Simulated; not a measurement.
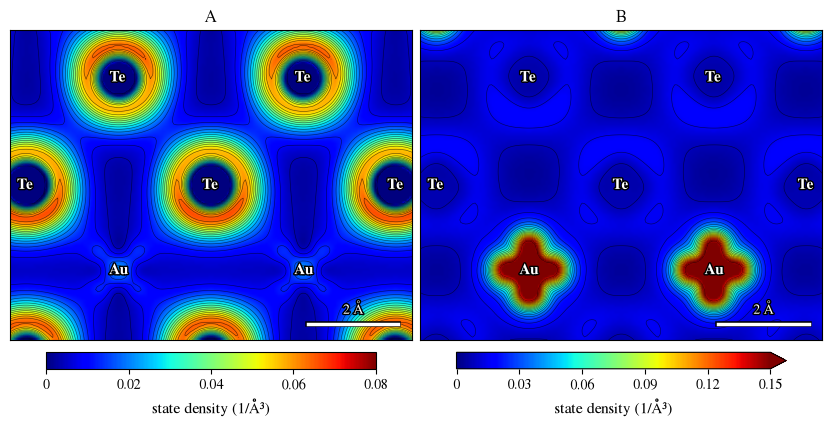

Te₂Au: densities of the states in two energy windows, on the (011̄) plane of the conventional cell.

Space group P-3m1; the calculation finds a residual pressure of about 10 GPa at this fixed cell. Spin-orbit coupling, left out here, splits and shifts the levels of such heavy elements, by tenths of an eV up to several eV.

Theory: DFT PBE, scalar-relativistic, plane waves, PAW.

In a PAW calculation such maps are meaningful between the atoms, not at the nuclei.

The windows, about the Fermi level, are −14.2 to −10.2 eV and −4.8 to −2.4 eV. Which panel shows which?

Panel A: −14.2 to −10.2 eV, a separate group of bands, mainly Te 5s (80 %).
Panel B: −4.8 to −2.4 eV, the middle third of the occupied valence band, mainly Au 5d (50 %) and Te 5p (45 %).
The characters are Löwdin shares on a minimal set of atomic orbitals.

Cost of the run: 3.1 s on 1 thread of Intel(R) Xeon(R) 6975P-C (Granite Rapids), with other jobs on the host, peak memory 0.44 GiB.
